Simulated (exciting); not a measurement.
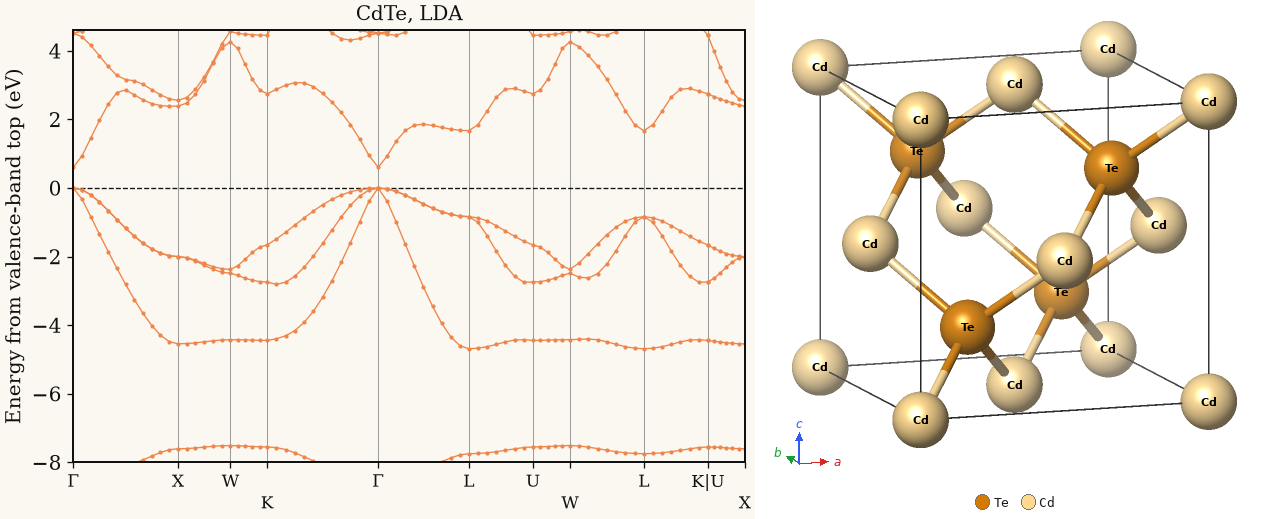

Band structure, beside the structure. Energies are counted from the top of the valence band.

System: zincblende CdTe, space group F-43m, 2 atoms in the primitive cell; cubic a = 6.410 Å.

Computed with exciting sodium: LDA, all-electron LAPW+lo, shipped species files, valence relativity iora*, no spin polarisation, no spin-orbit coupling, 7×7×7 k mesh, Fermi-Dirac smearing of 0.05 eV.

Q: What does the band structure say about the gap?

A: The bands leave a gap. The gap along this path is 0.60 eV and direct: both edges lie at Γ.

Q: What are the direct gaps at K, X and L?

A: The direct gaps are 4.41 eV at K, 4.39 eV at X and 2.51 eV at L.

Q: How much do the top valence band and the lowest conduction band disperse along the path?

A: The top valence band spans 2.4 eV and the lowest conduction band 3.7 eV.

Spin-orbit coupling is left out, which matters for Te. LDA, GGA and most meta-GGA functionals understate gaps.

Time and hardware: the LDA band structure behind this (2 atoms in its input) needed 2.5 min of wall time on one thread of Arm Neoverse V2. Command: `OMP_NUM_THREADS=1 exciting_smp`. The host was shared, so the time is rough.
